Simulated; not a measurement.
Input

```
crystal:
  lattice:
    - [-2.1293141235, 2.1293141235, 4.545289132]
    - [2.1293141235, -2.1293141235, 4.545289132]
    - [2.1293141235, 2.1293141235, -4.545289132]
  atoms:
    - { symbol: Ga, position: [0.75, 0.25, 0.5] }
    - { symbol: Ga, position: [0.25, 0.75, 0.5] }
    - { symbol: Ga, position: [0.5, 0.5, 0.0] }
    - { symbol: Sb, position: [0.0, 0.0, 0.0] }
basis:
  ecutwfc: 420
kpoints:
  mp_grid: { grid: [16, 16, 16] }
hamiltonian:
  xc: pbesol
scf:
  occupations: { method: gaussian, width: 0.15 }
output:
  forces: true
  stress: true
  eigenvalues: true
  write_density: true
  write_potential: true
  elf: true
  volumetric_format: npy
```

Command:

```sh
dft run input.yaml --threads 1 --pin off --max-ram 2560MiB --backend cpu --events-out ev --progress --plain --runs-dir out
```

Below, planes, directions and counts refer to the conventional cell (a = 4.26 Å, b = 4.26 Å, c = 9.09 Å, α = 90.00°, β = 90.00°, γ = 90.00°).

Space group I4/mmm; a cell that goes back to a database of computed crystals (as listed there, or changed since), not necessarily the ambient phase.

Computed with DFT PBEsol, scalar-relativistic, plane waves, PAW.

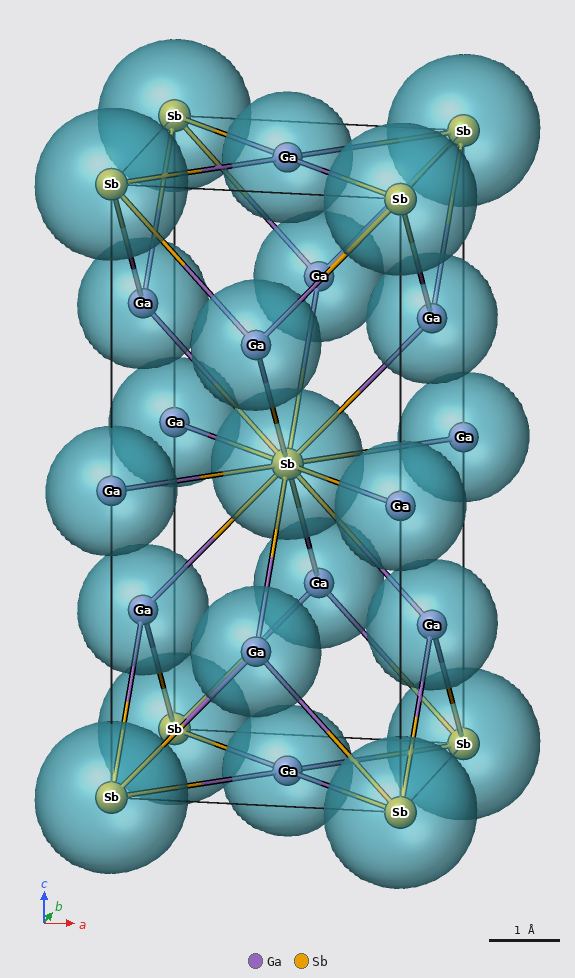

Ga₃Sb. Isosurface of the valence electron density at 0.4 e/Å³ (cyan), seen slightly off an axis. Sticks mark near contacts.

In a PAW calculation such maps are meaningful between the atoms, not at the nuclei.

Which contacts does the surface bridge?

At this value the density breaks into separate islands; it holds about 80 % of the electrons treated as valence (semicore included). It bridges none of the near contacts. It is pinched off along the sampled Ga–Sb (3.01 Å) and Ga–Sb (3.11 Å) contacts. On the grid the lowest density along these lines, outside the cores, is 0.2 e/Å³ (Ga–Sb, 3.01 Å) and 0.18 e/Å³ (Ga–Sb, 3.11 Å).

Does the calculation give a band gap?

It is gapless in this calculation (a metal or semimetal).

The PBEsol single point behind this (4 atoms in its input) took 60 s of wall time on one thread of Intel Xeon Platinum 8488C (Sapphire Rapids), with a peak memory of 0.92 GiB. The host was shared with other jobs. The program was a development build.
